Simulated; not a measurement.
System: NH on a slab of content VO₂.

Structure:
```xyz
9
Lattice="2.8383 0.0000 0.0000 0.0000 4.5824 0.0000 0.0000 0.0000 23.4171" Properties=species:S:1:pos:R:3 pbc="T T T"
O     1.4191    0.9177    8.4999
V     0.0000    0.0005    9.4160
O     1.4191    3.6656   10.3323
O     0.0000    1.3744   10.7925
V     1.4191    2.2543   11.6793
O     0.0000    3.2898   12.6450
O     1.4191    1.0682   13.1925
V     0.0000   -0.0893   13.9187
O     1.4191    4.0699   14.9698
```

How it was computed, with an electronic-structure code: adsorption at several starting sites on a slab cut from the named crystal, one adsorbate a surface cell, the lower planes held, the adsorption energy counts from the clean slab and the free, spin-polarised adsorbate, negative where bound, plane waves with PAW datasets, Γ-centred k mesh. Level: PBE, collinear spin.

```csv
setting,value
crystal formula,VO2
crystal space group number,58
Miller index h,0
Miller index k,0
Miller index l,1
top plane,O
bottom plane,O
planes,9
surface cell,"(1, 1)"
slab thickness as cut,6.42 Å
vacuum,17 Å
surface area,13.01 Å²
wave cutoff,420 eV
k mesh,10×6×1
occupations,Gaussian
smearing width,0.1 eV
boundary,dipole corrected
adsorbate,NH
```

Sites are named by a rule of distances and placed in fractions of the cell vectors a and b; the slab's top layers relax too; key: 1 = top site at (0.50, 0.89); 2 = hollow site at (0.00, 0.39); 3 = bridge site at (0.50, 0.39).

Describe the result: the adsorption energy of each starting site.

The adsorbate slid sideways from no. 1 (by 0.8 Å) and no. 3 (by 0.7 Å). Among these starts the lowest is no. 2, at −2.579 eV; the next, no. 3, is 1.139 eV higher. In rising order: no. 2 (−2.579), no. 3 (−1.440), no. 1 (−1.098), in eV. The height over highest slab atom, in Å, is 1.103 for no. 1, 0.624 for no. 2 and −0.747 for no. 3. The lateral move, in Å, is 0.81 for no. 1, 0.21 for no. 2 and 0.74 for no. 3.

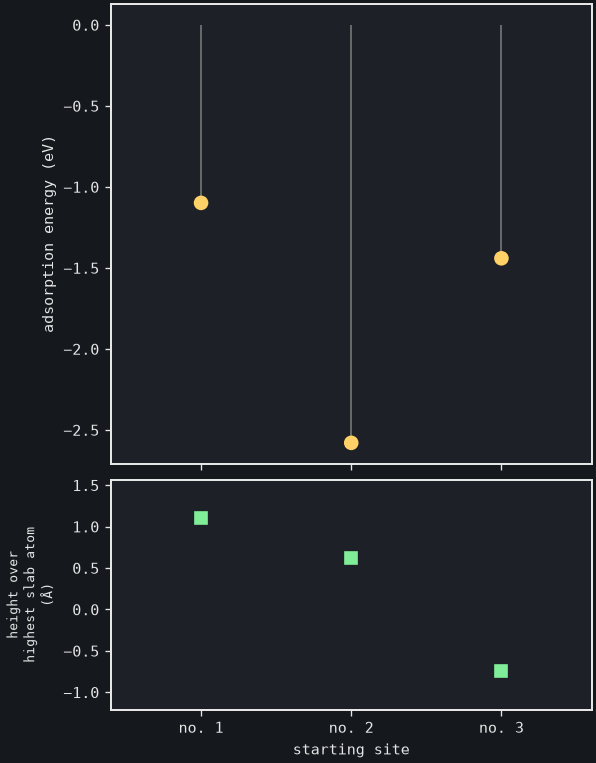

Limits of the calculation: another magnetic order may lie lower; starting moments lost; xc potential rough in thin density.

Timing: 4 timed runs behind this (PBE relaxation; inputs of 9 to 11 atoms) took 2.5 to 15 min of wall time each, on 4 threads of Arm Neoverse V2. Launch command: `dft run input.yaml --threads 4 --pin off --max-ram 10240MiB --backend cpu --events-out ev --progress --plain --runs-dir out`. The hosts were shared, so the times are rough. The program was a development build.
